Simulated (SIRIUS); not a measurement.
# A series of single points on Re

System: Re (Fm-3m, 1 atom in the cell).
Method: Kohn-Sham DFT of a periodic cell, PBE, dojo-sr-pbe-0.4.1-standard, no spin polarisation (SIRIUS 7.10.0).

The 7 runs differ only in the geometry, by an even scaling of the cell at fixed fractional positions. The structure derives from an entry of the Crystallography Open Database.

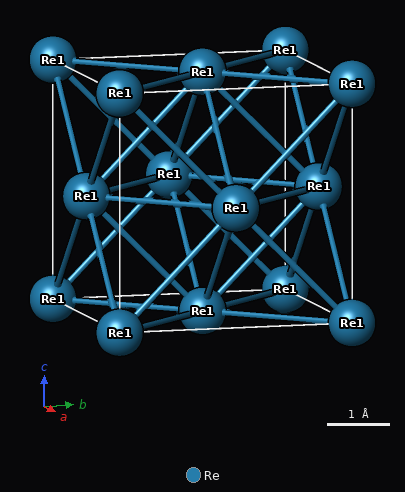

Figure 1. The structure of run 4 (ball-and-stick view of the cell 4 times as large as that of the calculation, set on its symmetry axes, seen slightly off an axis; atoms are numbered from 1 in the order of the input).

**Input of run 4**
```
{
  "control": {
    "processing_unit": "cpu",
    "verbosity": 2,
    "num_bands_to_print": 14,
    "print_forces": true,
    "print_stress": true
  },
  "parameters": {
    "electronic_structure_method": "pseudopotential",
    "xc_functionals": ["XC_GGA_X_PBE", "XC_GGA_C_PBE"],
    "gk_cutoff": 8.5,
    "pw_cutoff": 17.0,
    "ngridk": [12, 12, 12],
    "shiftk": [0, 0, 0],
    "smearing": "fermi_dirac",
    "smearing_width": 0.0018374661,
    "num_bands": 14,
    "num_mag_dims": 0,
    "num_dft_iter": 100,
    "energy_tol": 1e-08,
    "density_tol": 1e-06
  },
  "iterative_solver": {
    "type": "davidson",
    "min_tolerance": 1e-10
  },
  "mixer": {
    "type": "anderson",
    "beta": 0.7,
    "max_history": 8
  },
  "settings": {
    "tol_ne": 1e-10
  },
  "unit_cell": {
    "lattice_vectors": [
      [0.0, 0.707106781187, 0.707106781187],
      [0.707106781187, 0.0, 0.707106781187],
      [0.707106781187, 0.707106781187, 0.0]
    ],
    "lattice_vectors_scale": 5.2781407214,
    "atom_coordinate_units": "lattice",
    "atom_types": ["Re"],
    "atom_files": {
      "Re": "Re.json"
    },
    "atoms": {
      "Re": [
        [0.0, 0.0, 0.0]
      ]
    }
  }
}
```

Command:
```bash
upf_to_json Re.upf
OMP_NUM_THREADS=1 sirius.scf --input=sirius.json --output=out.json --task=0
```

Lattice vectors (Å) and fractional positions of run 4:
```
   0.000000    1.975000    1.975000
   1.975000    0.000000    1.975000
   1.975000    1.975000    0.000000
Re  0.000000  0.000000  0.000000
```

Run 5 has the same physical settings and fractional positions; its lattice vectors (Å) are:
```
   0.000000    1.988080    1.988080
   1.988080    0.000000    1.988080
   1.988080    1.988080    0.000000
```

**Results, with one run withheld**

```tsv
run	volume per atom (Å³)	free energy per atom, from the lowest run given (meV)	pressure (GPa)
1	14.483	20.84	13.75
2	14.791	2.65	5.22
3	15.099	0.00	−2.42
4	15.407	11.24	−9.24
5	15.716	?	?
6	16.024	69.62	−20.77
7	16.332	114.23	−25.61
```

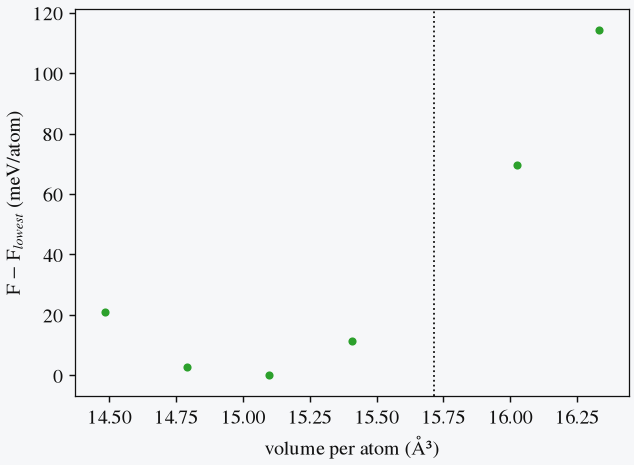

Figure 2. Free energy per atom of the runs given; the dotted line marks run 5.

Fit the runs given and predict run 5.

A cubic polynomial in V^(−2/3) (the Birch–Murnaghan form), fitted to the 6 runs given, misses them by at most 0.02 meV per atom. With x = V^(−2/3) − 0.16202 Å⁻², it reads F = 7.3786 − 6757 x + 1.4023e+06 x² + 2.1902e+06 x³ (meV per atom). At run 5 it gives 34.93 meV per atom, and the run itself gives 34.89. The slope of the fit gives a pressure −dF/dV of −15.28 GPa there, and the run prints −15.33 GPa. The fit has its minimum at 15.000 Å³ per atom, where V d²F/dV² gives 364 GPa: the bulk modulus at this level, since symmetry fixes the shape and the positions.

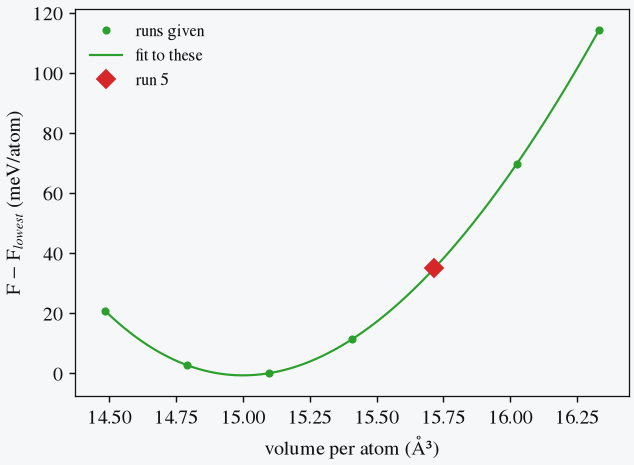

Figure 3. The fit and the withheld run.

**Some lines of the output (run 5)**
```
[...]
[find] Free energy (E-TS)             :     -86.79054738 (Ha),    -173.58109477 (Ry)
[find] Efermi                         :       0.83072687
[find] Total energy                   :     -86.79033855 (Ha),    -173.58067711 (Ry)
[find] Free energy (E-TS)             :     -86.79054743 (Ha),    -173.58109486 (Ry)
[find] Efermi                         :       0.83073436
[find] Total energy                   :     -86.79033856 (Ha),    -173.58067712 (Ry)
[find] Free energy (E-TS)             :     -86.79054744 (Ha),    -173.58109488 (Ry)
[find] Efermi                         :       0.83073398
[find] Total energy                   :     -86.79033856 (Ha),    -173.58067713 (Ry)
[find] Efermi                         :       0.83073345
[find] Efermi                         :       0.83073407
[find] Efermi                         :       0.83073391
[find] Efermi                         :       0.83073399
[find] Efermi                         :       0.83073400
```

Notes: Spin–orbit coupling is left out, which matters for Re.

Timing: 7 timed runs behind this (PBE single point) took 22 to 28 s of wall time each (median 23 s), on one thread of Arm Neoverse V1. The hosts were shared with other jobs, which can slow a run.
